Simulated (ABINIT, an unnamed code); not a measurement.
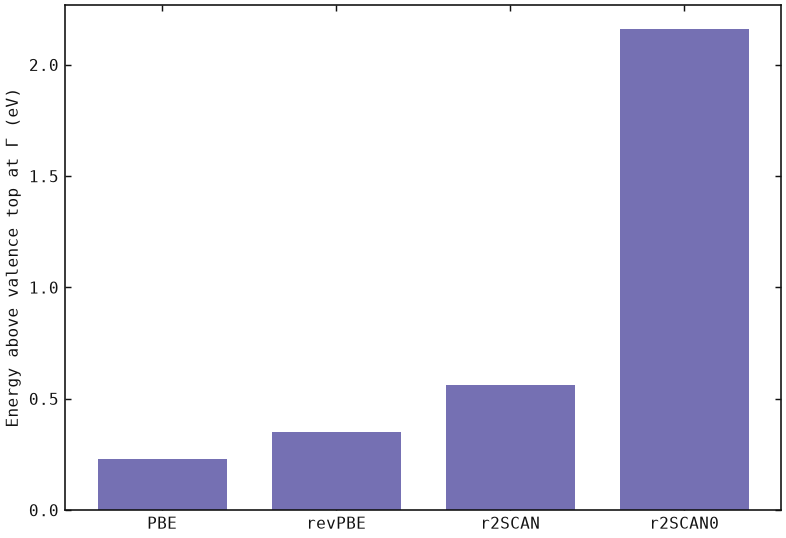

Lowest conduction level at Γ, counted from the valence-band top at Γ, by several methods on one cell of InGaN2, space group P3m1, 4 atoms in the cell; a = 3.399 Å, c = 5.552 Å (hexagonal axes). All runs are without spin-orbit coupling and carry no moments.

| method | program | Γ (eV) |
| --- | --- | --- |
| PBE | unnamed code | 0.23 |
| revPBE | ABINIT | 0.35 |
| r2SCAN | unnamed-code LAPW | 0.56 |
| r2SCAN0 | unnamed code | 2.16 |

Q: One method is left out: HSE06. Predict its row. It was run as: HSE06, unnamed-code PAW, 6×6×4 k mesh, 420 eV cutoff, Fermi-Dirac smearing of 0.05 eV (unnamed code).

A: Exact exchange opens the gap over the semilocal values shown, the highest of which is 0.56 eV (r2SCAN) at Γ. HSE06 gives 1.26 eV at Γ, which is +1.03 eV from PBE at Γ.

Q: How do the methods rank at Γ?

A: From low to high: PBE 0.23, revPBE 0.35, r2SCAN 0.56, HSE06 1.26, r2SCAN0 2.16 eV.

Settings. PBE: unnamed-code PAW, 9×9×5 k mesh, 420 eV cutoff, Fermi-Dirac smearing of 0.05 eV (unnamed code). revPBE: PseudoDojo NC SR PBE v0.4.1 standard, 7×7×4 k mesh, 1088 eV cutoff, Fermi-Dirac smearing of 0.05 eV (ABINIT 10.8.3 (patched build)). r2SCAN: all-electron LAPW, 9×9×5 k mesh, Fermi-Dirac smearing of 0.05 eV (unnamed code). r2SCAN0: unnamed-code PAW, 5×5×3 k mesh in the self-consistent step, 500 eV cutoff, Fermi-Dirac smearing of 0.05 eV (unnamed code).

These are five of the 8 methods that were run on this cell. The runs come from different programs and meshes, which adds differences of its own. The cell comes from a database of computed structures, and whether it is the stable form of this composition wasn't checked. LDA, GGA and most meta-GGA functionals understate gaps. HSE06 and r2SCAN0: the PAW data sets were made with another functional. revPBE: the potentials were made for another functional. HSE06: the k mesh is thin for exact exchange. r2SCAN0: the k mesh is coarse, so the values aren't converged, least of all with exact exchange.

Time and hardware: 5 timed runs behind this (inputs of 4 atoms), on 1 to 2 threads of various AMD EPYC and Intel Xeon processors, plus one NVIDIA H100 GPU for one of the runs. Among them: PBE single point in the unnamed code, 2.6 s on 2 threads; r2SCAN band structure in the unnamed code, 40 s on 2 threads; HSE06 band structure in the unnamed code, 91 s on one NVIDIA H100 GPU, with 2 threads. Each time covers all that its run computed. The hosts were shared, so the times are rough. The unnamed code was a development build.
